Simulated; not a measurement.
## A series of single points on Ru

System: Ru (P6₃/mmc, 2 atoms in the cell).
Method: Kohn-Sham DFT of a periodic cell, LDA, built-in PAW, no spin polarisation.

The 5 runs differ only in the geometry, by an even scaling of the cell at fixed fractional positions. The structure derives from an entry of the Crystallography Open Database.

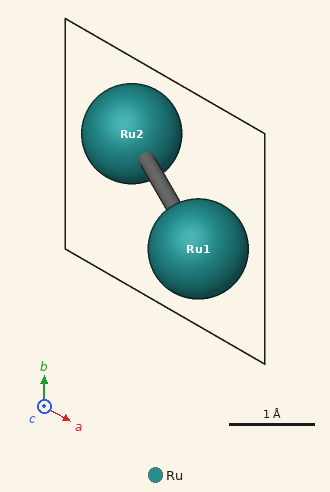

Figure 1. The structure of run 3 (ball-and-stick view of the cell of the calculation, along the c axis; atoms are numbered from 1 in the order of the input).

**Input of run 3**
```yaml
crystal:
  lattice:
    - [2.7237197275, 0.0, 0.0]
    - [-1.3618598638, 2.3588104769, 0.0]
    - [0.0, 0.0, 4.3102577801]
  atoms:
    - { symbol: Ru, position: [0.6666666667, 0.3333333333, 0.75] }
    - { symbol: Ru, position: [0.3333333333, 0.6666666667, 0.25] }
hamiltonian:
  xc: lda
  pseudopotentials: { kind: paw }
kpoints:
  mp_grid: { grid: [11, 11, 6] }
scf:
  occupations: { method: fermi_dirac, width: 0.05 }
output:
  forces: true
  stress: true
  eigenvalues: true
```

Command:
```bash
dft run input.yaml --threads 2 --pin off --max-ram 5632MiB --backend cpu --events-out ev --progress --plain --runs-dir out
```

Run 4 differs from it as follows:
```diff
-    - [2.7237197275, 0.0, 0.0]
-    - [-1.3618598638, 2.3588104769, 0.0]
-    - [0.0, 0.0, 4.3102577801]
+    - [2.7414067149, 0.0, 0.0]
+    - [-1.3707033574, 2.3741278572, 0.0]
+    - [0.0, 0.0, 4.3382472512]
```

**Results, with one run withheld**

```csv
run,volume per atom (Å³),"free energy per atom, from the lowest run given (meV)",pressure (GPa)
1,13.303,0.00,−5.74
2,13.575,15.35,−12.25
3,13.846,41.10,−18.02
4,14.118,?,?
5,14.389,119.15,−27.64
```

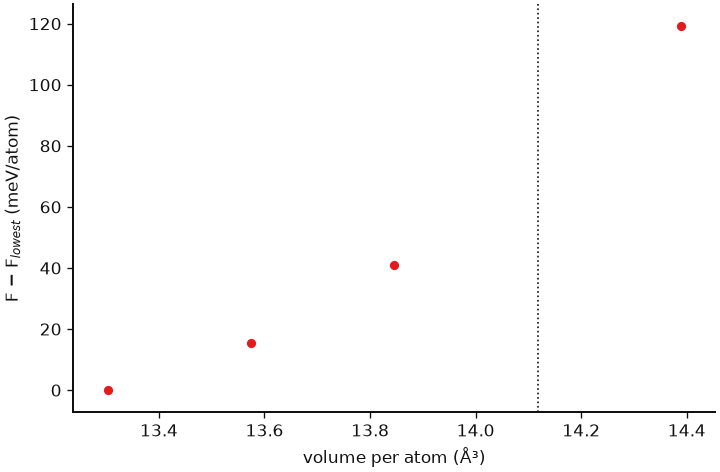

Figure 2. Free energy per atom of the runs given; the dotted line marks run 4.

What should run 4 give?

A quadratic polynomial in V^(−2/3) (the Birch–Murnaghan form), fitted to the 4 runs given, misses them by at most 0.07 meV per atom. With x = V^(−2/3) − 0.17408 Å⁻², it reads F = 32.702 − 12125 x + 9.946e+05 x² (meV per atom). At run 4 it gives 76.01 meV per atom, and the run itself gives 76.05. The slope of the fit gives a pressure −dF/dV of −23.14 GPa there, and the run prints −23.13 GPa. The fit has no minimum inside this range.

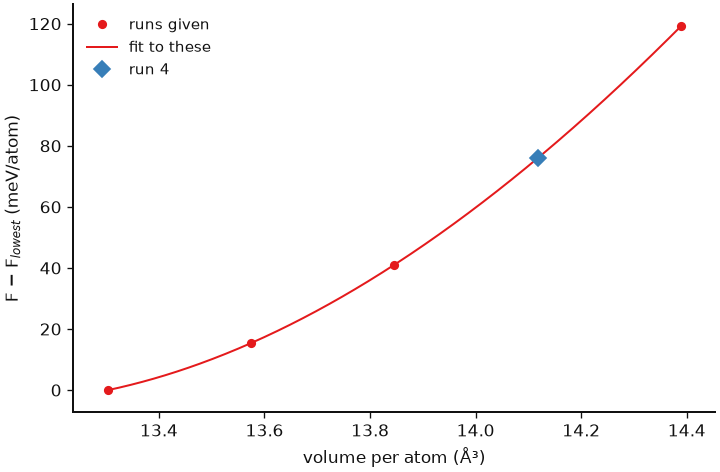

Figure 3. The fit and the withheld run.

**Output, shortened to warnings, some set-up lines, iterations and results (run 4)**
```
Basis set: ecut = 420 eV, 573 PW (Γ)
Symmetry: 24 space group operations
k-points: 64 of 726
Initial density: superposition of atomic densities (neutral atoms: chi_scale 0, normalization atom), corrected by the library's trained network
[...]
SCF iter   1: F=—  HF=-11516.427754 eV  |F-HF|=—  |Δ(HF+E_count)|=         —  Δρ=1.00e-2  dr2=1.35e-2  ethr=1.77e-3  ⟨swp⟩=5.1  Hψ=5033  notcnv=0
SCF iter   2: F=—  HF=-11516.426700 eV  |F-HF|=—  |Δ(HF+E_count)|=   1.05e-3  Δρ=5.36e-3  dr2=3.53e-3  ethr=4.22e-5  ⟨swp⟩=2.7  Hψ=2513  notcnv=0
SCF iter   3: F=—  HF=-11516.426186 eV  |F-HF|=—  |Δ(HF+E_count)|=   5.13e-4  Δρ=2.75e-4  dr2=9.02e-6  ethr=1.10e-5  ⟨swp⟩=2.0  Hψ=1773  notcnv=0
SCF iter   4: F=—  HF=-11516.426185 eV  |F-HF|=—  |Δ(HF+E_count)|=   9.14e-7  Δρ=7.46e-5  dr2=4.45e-7  ethr=2.82e-8  ⟨swp⟩=2.0  Hψ=2315  notcnv=0
SCF iter   5: F=-11516.426186 eV  HF=-11516.426186 eV  |F-HF|=1.33e-8  |Δ(HF+E_count)|=   8.49e-7  Δρ=1.46e-5  dr2=1.95e-8  ethr=1.39e-9  ⟨swp⟩=2.7  Hψ=2192  notcnv=0
SCF iter   6: F=-11516.426186 eV  HF=-11516.426186 eV  |F-HF|=4.80e-10  |Δ(HF+E_count)|=   7.60e-9  Δρ=4.50e-6  dr2=1.74e-9  ethr=6.11e-11  ⟨swp⟩=2.1  Hψ=4834  notcnv=0
SCF 1 converged in 6 iterations: F = -11516.426186 eV  dr2 = 1.74e-9
SCF converged after 6 iterations
Free energy (F): -11516.426186 eV
Harris-Foulkes:  -11516.426186 eV  (|F-HF|=4.80e-10)
Internal energy: -11516.408443 eV  (E = F + TS)
E sigma→0 (E₀):  -11516.417315 eV
Entropy (-TS):   -0.017743 eV (-8.871 meV/atom)
Fermi energy:    22.035683 eV
--- Per-component energies (eV) ---
  E_band       = -146.511205
  E_kinetic    = 1024.879558
  E_local      = -2605.652867  (includes V_loc(G=0)·N_el)
  E_nonlocal   = 696.134289
  E_hartree    = 831.510050
  E_xc         = -377.754481
  E_vxc        = -476.072138  (∫ρ·V_xc dr)
  E_paw        = -6682.173165  (= ΣΔE_a)
  E_vpaw       = -448.820605  (= ΣTr[D̂ρ^β])
  E_aug_tail   = -0.000452  (compensation charges beyond the density's cutoff)
  E_ewald      = -4404.494746
  E_core_change = 1.143370  (= ΣΔE_core)
  E_smearing   = -0.017743  (= −TS)
  E_closure    = 0.000000  (closes the sum)
  Σ components = -11516.426186   (vs F -11516.426186, Δ=0.00e0)
--- Forces (eV/Å), atoms counted from 1 ---
  atom   1  Ru    -0.00000000    -0.00000000     0.00000000
  atom   2  Ru     0.00000000     0.00000000     0.00000000
  max |Σ_I F_I| component: 9.25e-18 eV/Å
--- Stress (GPa, compression-positive) ---
      -22.606818       0.000000       0.000000
        0.000000     -22.606818       0.000000
        0.000000       0.000000     -24.172070
  P = ⅓ Tr σ = -23.1286 GPa (-231.286 kbar)
```

Cost: 5 timed runs behind this (LDA single point; inputs of 2 atoms) took 0.81 to 0.89 s of wall time each (median 0.85 s), on 2 threads of Intel Xeon Platinum 8375C (Ice Lake). The hosts were shared, so the times are rough. The program was a development build.
